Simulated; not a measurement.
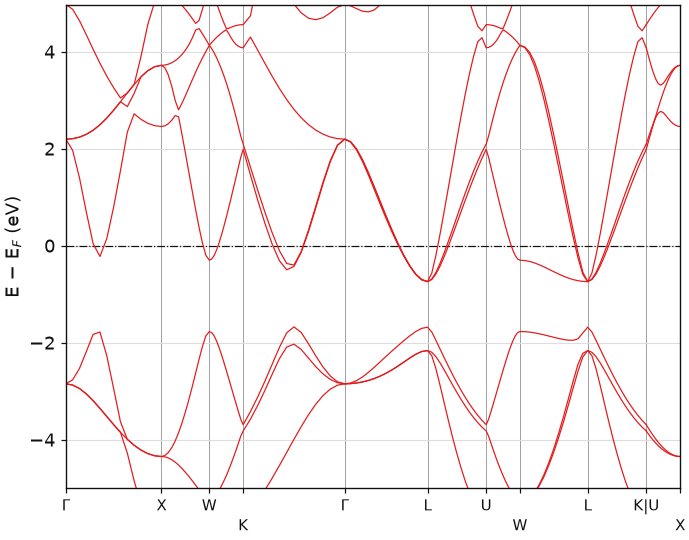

Band structure. Energies are counted from the Fermi level.

> Which system does the plot belong to?
A. rocksalt BiTe, space group Fm-3m, 2 atoms in the primitive cell (cubic a = 6.470 Å); r2SCAN
B. BaRh2P2, space group I4/mmm (No. 139), 5 atoms in the primitive cell (a = 3.950 Å, c = 12.791 Å (tetragonal axes)); LDA+SOC
C. BaH2, space group P6_3/mmc, 6 atoms in the cell (a = 4.462 Å, c = 6.055 Å (hexagonal axes)); r2SCAN

A. A metal: 3 bands cross the Fermi level along this path. Bands cross the Fermi level on Γ–X, X–W, W–K, K–Γ, Γ–L, L–U, U–W, W–L and L–K, and not on U–X. At K the nearest levels lie 3.69 eV below and 1.99 eV above the Fermi level. A face-centred cubic lattice: the path Γ–X–W–K–Γ–L–U–W–L–K|U–X runs through the special points of its Brillouin zone.

Computed with an electronic-structure code: r2SCAN, built-in PAW, no spin polarisation, no spin-orbit coupling, 7×7×7 k mesh, 500 eV cutoff, Fermi-Dirac smearing of 0.05 eV.

Spin-orbit coupling is left out, which matters for Bi and Te. The PAW data sets were made with another functional.

Wall times: r2SCAN band structure (2 runs, 2 to 6 atoms), 8.6 to 8.7 s each; LDA band structure with spin-orbit coupling (5 atoms), 1.8 min. They ran on 2 threads of various AMD EPYC and Intel Xeon processors. Each time covers all that its run computed. The hosts were shared, so the times are rough. The program was a development build.
